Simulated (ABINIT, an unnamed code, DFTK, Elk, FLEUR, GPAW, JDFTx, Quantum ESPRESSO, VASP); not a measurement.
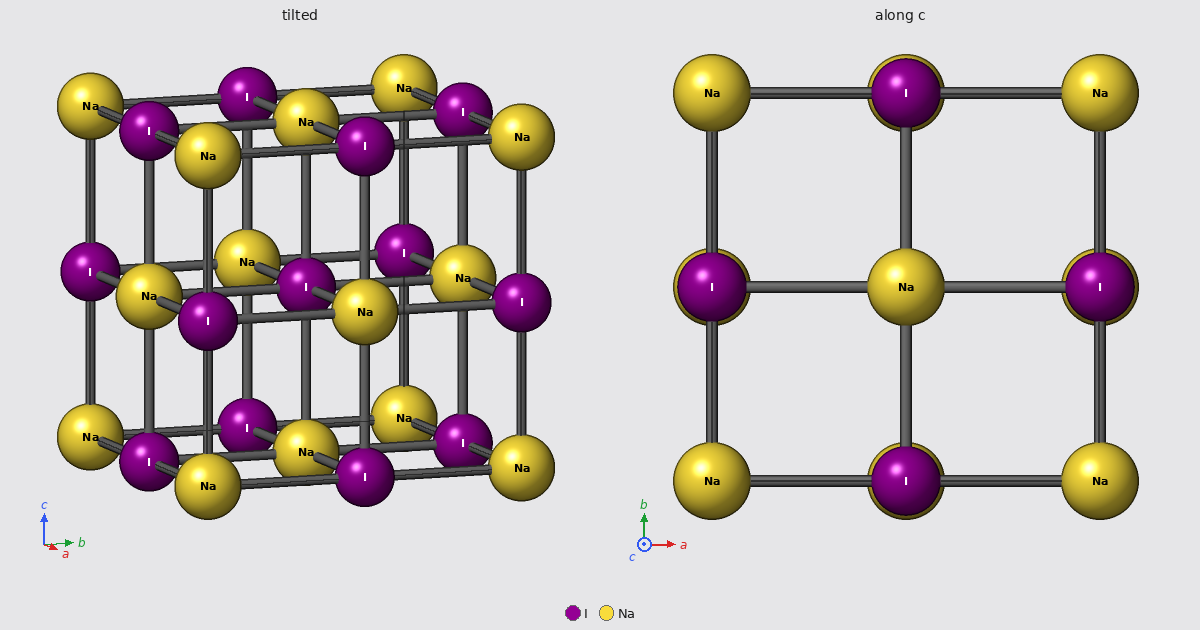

NaI, rock salt (NaCl type), space group Fm-3m (No. 225), a = 6.473 Å, b = 6.473 Å, c = 6.473 Å, α = 90.00°, β = 90.00°, γ = 90.00°. The figure gives a ball-and-stick picture of the atoms, viewed slightly off an axis and along the c axis. The conventional unit cell is outlined; an atom on or near a face, edge or corner is repeated at each equivalent position. The cell is a structure as deposited in the Crystallography Open Database.

One fixed geometry in nine programs or potential sets. Alike in all runs: functional PBE; k mesh 7 × 7 × 7 on the run's cell of 2 atoms; occupations fermi-dirac, width 0.05 eV; no spin polarisation; no spin-orbit coupling. A dash marks a pressure that wasn't computed or isn't reliable.

| program | gap (eV) | pressure (GPa) |
| --- | --- | --- |
| VASP (PBE potentials, release 64 I, Na_pv) | 3.64 | 0.4 |
| GPAW (PAW data 1.2.1) | 3.66 | 0.4 |
| DFTK (PseudoDojo 0.4.1 standard) | 3.64 | 0.4 |
| Quantum ESPRESSO (SSSP 1.3 efficiency) | 3.64 | 0.4 |
| Elk (all-electron) | 3.64 | - |
| unnamed-code LAPW (all-electron) | 3.64 | 0.4 |
| FLEUR (all-electron) | 3.64 | - |
| JDFTx (PseudoDojo 0.5 standard) | ? | ? |
| ABINIT (JTH PAW PBE v2.0) | 3.64 | 0.5 |

What does JDFTx (PseudoDojo 0.5 standard) give?

A gap of 3.64 eV and a pressure of 0.4 GPa. The other rows span 3.64 to 3.66 eV and 0.4 to 0.5 GPa.

Is this cell larger or smaller than the equilibrium cell of this functional?

Smaller: all pressures given are positive (0.4 to 0.5 GPa), so its volume would grow, by the pressure over the bulk modulus to first order.

Gaps are the least found on the k-mesh; a mesh with odd divisions misses some points on the zone boundary, so where the band edges lie there the true gap is smaller. Plane-wave pressures hold the error of each finite cutoff.

Caveat: spin-orbit coupling is left out, which shifts the gaps of compounds of heavy elements.

How long it took:

|  | VASP | GPAW | DFTK | Quantum ESPRESSO | Elk | unnamed code | FLEUR | JDFTx | ABINIT |
| --- | --- | --- | --- | --- | --- | --- | --- | --- | --- |
| wall time | - | - | - | - | - | 3.5 s | - | - | - |
| run on | 1 core | 1 thread | 1 thread | 1 thread | 4 threads | 1 thread | 1 thread | 1 thread | 1 thread |
| processor | Intel Xeon 6975P-C (Granite Rapids) | Arm Neoverse V1 | Intel Xeon Platinum 8259CL (Skylake/Cascade Lake) | Arm Neoverse V1 | Arm Neoverse N1 | Intel Xeon 6975P-C (Granite Rapids) | Arm Neoverse V1 | Arm Neoverse V2 | AMD EPYC 9R14 (Zen 4) |
| launch command | `mpirun -np 1 vasp_std > vasp.out` | `OMP_NUM_THREADS=1 python run.py` | `julia --threads=1 run.jl` | `OMP_NUM_THREADS=1 pw.x -in pw.in > pw.out` | `OMP_NUM_THREADS=4 elk` | `dft run input.yaml --threads 1 --pin off --max-ram 3072MiB --backend cpu --events-out ev --progress --plain --runs-dir out` | `inpgen -f crystal.txt -profile fastHighL; fleur_MPI` | `jdftx -c 1 -i NaI.in -o NaI.out` | `abinit run.abi > log 2>&1` |

Time is that of a single run on a host shared with other jobs, which can slow it. Time includes anything else that the run computed. The unnamed code was a development build. The version of Quantum ESPRESSO was 7.5.
